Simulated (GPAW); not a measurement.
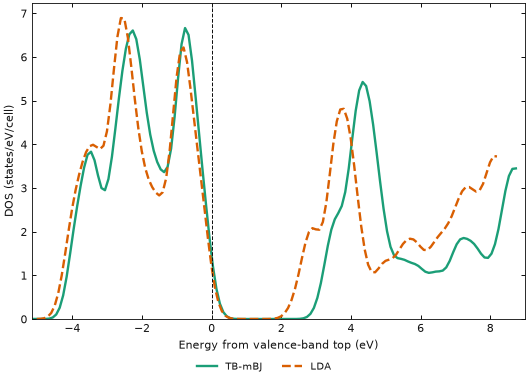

Total densities of states of BaTiO₃, space group R3m, 5 atoms in the primitive cell (a = 5.655 Å, c = 6.955 Å (hexagonal axes)), by two methods on the same cell. The DOS curves are built from the levels of the k mesh with Gaussians 0.55 eV wide, which also blur the band edges; ripples of that width can come from the mesh. Each is counted from its own valence-band top.

**How do the methods compare?**

TB-mBJ gives a gap of 3.15 eV and LDA gives a gap of 2.33 eV.

Settings. TB-mBJ: GPAW PAW data sets for LDA (gpaw-data 1.2.1), no spin polarisation, no spin-orbit coupling, 6×6×6 k mesh, 800 eV cutoff, Fermi-Dirac smearing of 0.05 eV (GPAW). LDA: the program's PAW data sets (release 1.2.1) made for this functional, no spin polarisation, no spin-orbit coupling, 6×6×6 k mesh, 800 eV cutoff, Fermi-Dirac smearing of 0.05 eV (GPAW).

Gaps are the smallest over all k points computed. LDA, GGA and most meta-GGA functionals understate gaps. TB-mBJ: the PAW data sets were made with another functional. TB-mBJ: this is a model potential built to give gaps, with no total energy.

Wall time of the runs with 5 atoms in the input: LDA band structure, 4.2 min on one thread of Intel Xeon Platinum 8259CL (Skylake/Cascade Lake); TB-mBJ single point, 7.5 min on one thread of Intel Xeon Platinum 8375C (Ice Lake). Each time covers all that its run computed. The hosts were shared with other jobs, which can slow a run.
